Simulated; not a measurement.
```xyz
16
Lattice="0.0000 5.4697 5.4697 5.4697 0.0000 5.4697 5.4697 5.4697 0.0000" Properties=species:S:1:pos:R:3 pbc="T T T"
Se    4.0947    4.1005    4.1039
Si    6.8253    6.8306    4.1217
Si    6.8266    4.1234    6.8357
Si    9.5553    6.8336    6.8392
Si    4.1459    6.8349    6.8382
Si    6.8246    9.5566    6.8429
Si    6.8265    6.8377    9.5469
Si    9.5734    9.5720    9.5716
Si    2.6288    2.6190    2.6224
Si    5.5527    5.5629    2.6448
Si    5.5608    2.6339    5.5671
Si    8.2102    5.4635    5.4638
Si    2.6279    5.5854    5.5827
Si    5.4663    8.2173    5.4579
Si    5.4629    5.4546    8.2175
Si    8.2100    8.2114    8.2081
```

All numbers below come from an electronic-structure code, DFT PBE, scalar-relativistic, plane waves, PAW.

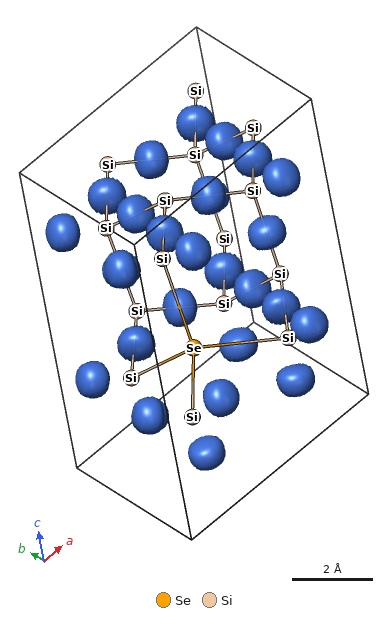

Si$_{15}$Se (cell with a defect). Isosurface of the ELF at 0.9 (blue), seen slightly off an axis. Core shells and regions of very low density are left out. Sticks mark near contacts.

> Where are the electrons localised?

At this value the surface marks out 28 regions between bonded Si–Si atoms, counted in one cell of 16 atoms. Any copies at cell faces, edges or corners count once. Along the contacts the grid gives the following. Si–Si (2.32 Å): the ELF peaks at about 0.95 between the atoms. Si–Se (2.53 Å): the ELF peaks at about 0.80 between the atoms.

A run of the PBE relaxation behind this (16 atoms in its input) took 44 s of wall time on 2 threads of Arm Neoverse V1, with a peak memory of 0.66 GiB. Launch command: `dft run input.yaml --threads 2 --pin off --max-ram 5120MiB --backend cpu --events-out ev --progress --plain --runs-dir out`. The host was shared, so the time is rough. The program was a development build.
